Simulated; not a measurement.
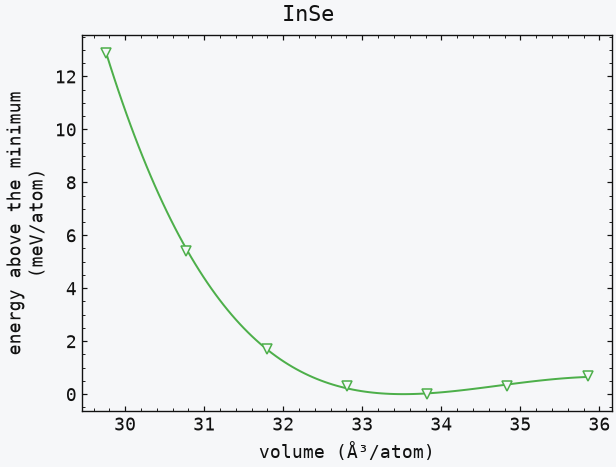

The figure shows the energy above the minimum against volume for InSe, space group P6_3/mmc (No. 194).

Starting cell:
```xyz
8
Lattice="4.0863 0.0000 0.0000 -2.0431 3.5388 0.0000 0.0000 0.0000 18.7098" Properties=species:S:1:pos:R:3 pbc="T T T"
In    0.0000    2.3592    3.2657
In    2.0431    1.1796   12.6206
In    0.0000    2.3592    6.0892
In    2.0431    1.1796   15.4441
Se    0.0000    2.3592   11.3481
Se    2.0431    1.1796    1.9932
Se    0.0000    2.3592   16.7166
Se    2.0431    1.1796    7.3617
```

Calculation: third-order Birch-Murnaghan fit to density functional energies at scaled volumes of the given relaxed cell, shape and atoms relaxed at each volume (as far as symmetry leaves them free); energies count from the fitted minimum; plane waves with PAW datasets, Γ-centred k mesh. Level: PBE, no spin polarisation.

- wave cutoff: 420 eV
- k mesh: 12×12×2
- occupations: Gaussian
- smearing width: 0.02 eV

From this curve and the settings, what does the calculation give for the pressure and gap on the k mesh at the same points?

The pressure falls from 1.58 GPa at volume 29.761 Å³/atom to −0.08 GPa at 35.849 Å³/atom. The gap on the k mesh stays open and runs from 0.398 eV at volume 29.761 Å³/atom to 1.016 eV at 35.849 Å³/atom.

```json
{"volume (Å³/atom)": "29.761", "pressure (GPa)": "1.58", "gap on the k mesh (eV)": "0.398"}
{"volume (Å³/atom)": "30.776", "pressure (GPa)": "0.84", "gap on the k mesh (eV)": "0.436"}
{"volume (Å³/atom)": "31.790", "pressure (GPa)": "0.38", "gap on the k mesh (eV)": "0.538"}
{"volume (Å³/atom)": "32.805", "pressure (GPa)": "0.13", "gap on the k mesh (eV)": "0.678"}
{"volume (Å³/atom)": "33.819", "pressure (GPa)": "0.03", "gap on the k mesh (eV)": "0.796"}
{"volume (Å³/atom)": "34.834", "pressure (GPa)": "-0.07", "gap on the k mesh (eV)": "0.914"}
{"volume (Å³/atom)": "35.849", "pressure (GPa)": "-0.08", "gap on the k mesh (eV)": "1.016"}
```

Caveats: a crossing between the sampled k points may be missed; pressure derivative unusual.

Wall-clock times with 8 atoms in the input, where recorded: PBE cell relaxation, 69 s; PBE fixed-volume relaxation (6 runs), 2.9 to 4.5 min each. They ran on one thread of Intel Xeon Platinum 8375C (Ice Lake). Launch command: `dft run input.yaml --threads 1 --pin off --max-ram 2560MiB --backend cpu --events-out ev --progress --plain --runs-dir out`. Each time covers all that its run computed. The hosts were shared with other jobs. The program was a development build.
